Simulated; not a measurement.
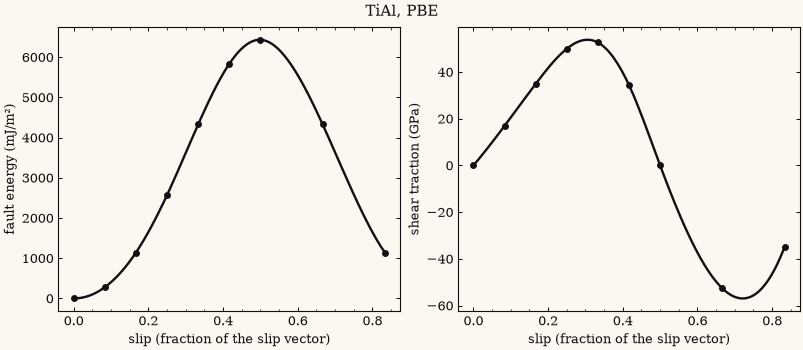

The plot gives the computed fault energy and shear traction against slip for TiAl, space group P4/mmm (No. 123).

The given structure:
```xyz
6
Lattice="-2.8221 0.0000 0.0000 0.0000 -2.8221 0.0000 0.0000 0.0000 12.2303" Properties=species:S:1:pos:R:3 pbc="T T T"
Ti    0.0000   -2.8221   11.2109
Ti    0.0000   -2.8221    3.0574
Ti    0.0000   -2.8221    7.1341
Al   -1.4110   -1.4110    1.0190
Al   -1.4110   -1.4110    5.0958
Al   -1.4110   -1.4110    9.1725
```

Calculation: rigid slide of a crystal across a plane by tilting cell vector c, one fault a cell, unrelaxed, by plane-wave density functional theory with PAW datasets, free energies less that of the undisturbed cell; scalar-relativistic. Level: PBE, no spin polarisation.

wave cutoff 420 eV; k mesh 21×21×5; occupations Gaussian; smearing width 0.15 eV; k shift (0, 0, 0) (mesh steps); start relaxed; height of the cut 0 (fraction of cell vector c); slip vector (1, -1) (multiples of cell vectors a and b).

The points at slip 0.6667 and 0.8333 follow from computed ones by symmetry.

Q: How high is the barrier to slip, and is there a metastable fault?

A: The highest fault energy among the points, a lower bound to the barrier to rigid slip along this vector, is 6430 mJ/m² at slip 0.5; no local minimum, hence no metastable fault, shows among the points.

Q: How does the shear traction vary with slip?

A: It goes from 0 GPa at slip 0.0000 to −35 GPa at 0.8333, not monotonically, with a high of 53 GPa at 0.3333 and a low of −53 GPa at 0.6667.

The computed values:

```json
{"slip (fraction of the slip vector)": "0.0000", "fault energy (mJ/m²)": "0.0", "shear traction (GPa)": "0"}
{"slip (fraction of the slip vector)": "0.0833", "fault energy (mJ/m²)": "278.7", "shear traction (GPa)": "17"}
{"slip (fraction of the slip vector)": "0.1667", "fault energy (mJ/m²)": "1141.0", "shear traction (GPa)": "35"}
{"slip (fraction of the slip vector)": "0.2500", "fault energy (mJ/m²)": "2571.1", "shear traction (GPa)": "50"}
{"slip (fraction of the slip vector)": "0.3333", "fault energy (mJ/m²)": "4327.4", "shear traction (GPa)": "53"}
{"slip (fraction of the slip vector)": "0.4167", "fault energy (mJ/m²)": "5836.0", "shear traction (GPa)": "34"}
{"slip (fraction of the slip vector)": "0.5000", "fault energy (mJ/m²)": "6433.2", "shear traction (GPa)": "0"}
{"slip (fraction of the slip vector)": "0.6667", "fault energy (mJ/m²)": "4327.4", "shear traction (GPa)": "-53"}
{"slip (fraction of the slip vector)": "0.8333", "fault energy (mJ/m²)": "1141.0", "shear traction (GPa)": "-35"}
```

Run times: 7 of the runs behind this (PBE single point; inputs of 6 atoms) needed 21 to 90 s of wall time each (median 77 s), on 2 threads of Arm Neoverse V1. Launch command: `dft run input.yaml --threads 2 --pin off --max-ram 5120MiB --backend cpu --events-out ev --progress --plain --runs-dir out`. The hosts were shared, and the program was a development build.
